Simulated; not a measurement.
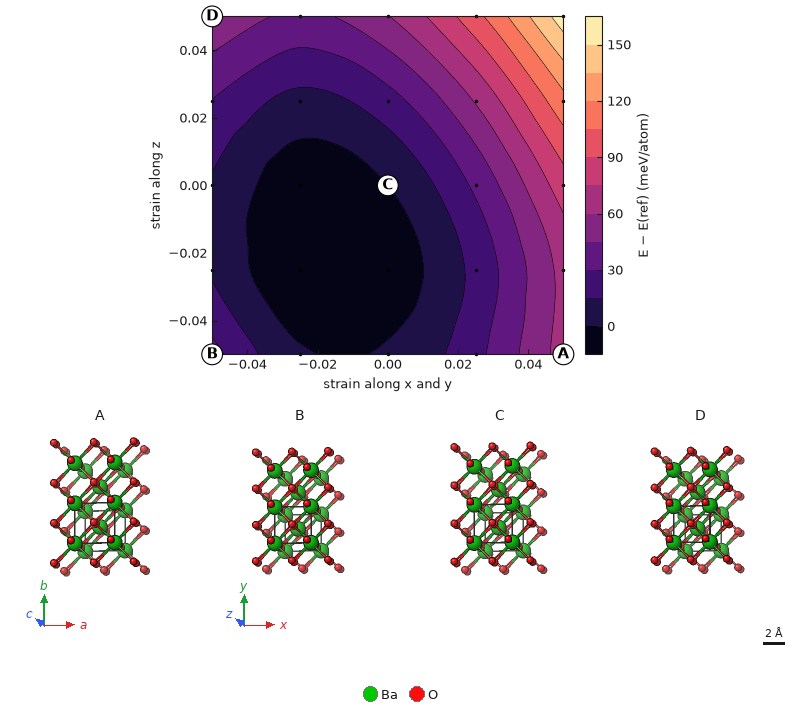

Solid BaO2 (I4/mmm): the cell is strained equally along x and y and separately along z, with the atoms kept at their fractional coordinates. x, y and z are the Cartesian axes of the input. The map is interpolated between the computed points (dots). The lettered frames are marked on it. Style: ball-and-stick. Shown: the conventional cell (2 times the calculation's cell), repeated 1 × 2 × 1 with one cell outlined, along the c axis, with a slight tilt. Lengths and directions refer to the drawn axes.

Computed with an electronic-structure code, DFT LDA, scalar-relativistic, plane waves, PAW. Settings: plane-wave cutoff 420 eV; k-point mesh 10 × 10 × 10; occupations gaussian; smearing width 0.05 eV; no spin polarisation. Energies (free energies at the smearing named) are counted from the cell as listed in its source, which wasn't relaxed.

What does the map show?

In pairs of (strain along x and y; strain along z): the lowest computed point lies at (−0.025, −0.025) (−13.9 meV/atom), the highest at (0.050, 0.050) (158.2 meV/atom). The valley is tilted: raising the in-plane strain is made harder by raising the strain along z (cross term 0.20 of the geometric mean of the two curvatures). Over the ranges scanned the energy rises more along the first axis, the in-plane strain. The pressure runs from −13.2 GPa at (0.050, 0.050) to 12.4 GPa at (−0.050, −0.050). The frames lie at A (0.050, −0.050): 66.2 meV/atom, B (−0.050, −0.050): 34.6 meV/atom, C (0.000, 0.000): 0.0 meV/atom, D (−0.050, 0.050): 57.1 meV/atom.

Timing: 25 of the runs behind this (LDA single point; inputs of 3 atoms) took 1.2 to 1.6 s of wall time each (median 1.4 s), on one thread (processor not recorded). The program was a development build.
